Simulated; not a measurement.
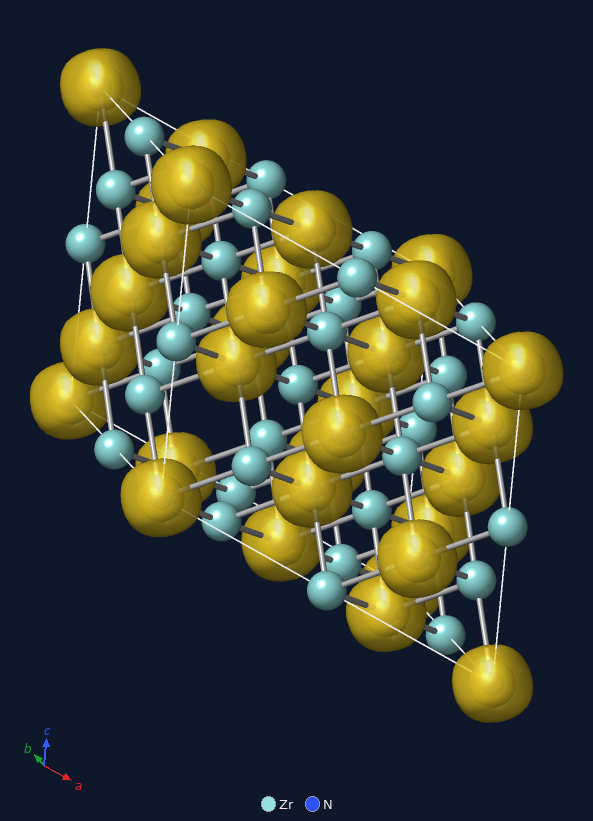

Zr16N15 (cell with a defect). Isosurface of the ELF at 0.75 (yellow), seen slightly off an axis. Core shells and regions of very low density are left out. Sticks mark near contacts.

Computed without spin polarisation.

All numbers below come from DFT PBE, scalar-relativistic, plane waves, PAW.

Input file:

```
crystal:
  lattice:
    - [4.5945978683, 4.5945978683, -4.5945978683]
    - [-4.5945978683, -4.5945978683, -4.5945978683]
    - [-4.5945978683, 4.5945978683, 4.5945978683]
  atoms:
    - { symbol: Zr, position: [0.25, 0.25, 0.0] }
    - { symbol: Zr, position: [0.5, 0.0, 0.0] }
    - { symbol: Zr, position: [0.75, 0.75, 0.0] }
    - { symbol: Zr, position: [0.75, 0.25, 0.5] }
    - { symbol: Zr, position: [0.0, 0.25, 0.25] }
    - { symbol: Zr, position: [0.25, 0.0, 0.25] }
    - { symbol: Zr, position: [0.5, 0.75, 0.25] }
    - { symbol: Zr, position: [0.75, 0.5, 0.25] }
    - { symbol: Zr, position: [0.0, 0.5, 0.0] }
    - { symbol: Zr, position: [0.5, 0.25, 0.75] }
    - { symbol: Zr, position: [0.75, 0.0, 0.75] }
    - { symbol: Zr, position: [0.0, 0.0, 0.5] }
    - { symbol: Zr, position: [0.25, 0.75, 0.5] }
    - { symbol: Zr, position: [0.5, 0.5, 0.5] }
    - { symbol: Zr, position: [0.0, 0.75, 0.75] }
    - { symbol: Zr, position: [0.25, 0.5, 0.75] }
    - { symbol: "N", position: [0.5, 0.25, 0.25] }
    - { symbol: "N", position: [0.75, 0.0, 0.25] }
    - { symbol: "N", position: [0.75, 0.5, 0.75] }
    - { symbol: "N", position: [0.0, 0.5, 0.5] }
    - { symbol: "N", position: [0.25, 0.25, 0.5] }
    - { symbol: "N", position: [0.5, 0.0, 0.5] }
    - { symbol: "N", position: [0.75, 0.75, 0.5] }
    - { symbol: "N", position: [0.0, 0.75, 0.25] }
    - { symbol: "N", position: [0.5, 0.5, 0.0] }
    - { symbol: "N", position: [0.75, 0.25, 0.0] }
    - { symbol: "N", position: [0.0, 0.25, 0.75] }
    - { symbol: "N", position: [0.25, 1.0, 0.75] }
    - { symbol: "N", position: [0.5, 0.75, 0.75] }
    - { symbol: "N", position: [0.0, 0.0, 0.0] }
    - { symbol: "N", position: [0.25, 0.75, 0.0] }
basis:
  ecutwfc: 420
  xc_grid: 2
kpoints:
  mp_grid: { grid: [4, 4, 4], shift: [0.5, 0.5, 0.5] }
hamiltonian:
  xc: pbe
scf:
  occupations: { method: gaussian, width: 0.1 }
output:
  forces: true
  stress: false
  eigenvalues: true
  write_density: true
  write_potential: true
  elf: true
  volumetric_format: npy
relax:
  adjacent_minimum: "off"
  f_tol: 0.025
  max_steps: 45
```

Run with:

```sh
dft run input.yaml --threads 4 --pin off --max-ram 10240MiB --backend cpu --events-out ev --progress --plain --runs-dir out
```

The fields are those of the run's last geometry, not of the input's.

### Describe the localisation domains.

The surface consists of 15 regions wrapped around N (the valence shell of each), counted in one cell of 31 atoms. Regions shared between cells count once. Profiles from the grid: Zr–N (2.26 Å): the ELF peaks at about 0.80 in the valence shell of N, 0.6 Å from its nucleus, and drops to about 0.20 between the two atoms: no localised pair shows between them. Zr–N (2.31 Å): the ELF peaks at about 0.80 in the valence shell of N, 0.7 Å from its nucleus, and drops to about 0.15 between the two atoms; no shared electron pair shows on this line.

Cost: the PBE relaxation behind this (31 atoms in its input) needed 42 s of wall time on 4 threads of Intel Xeon Platinum 8259CL (Skylake/Cascade Lake), with a peak memory of 1.7 GiB. The host was shared with other jobs. The program was a development build.
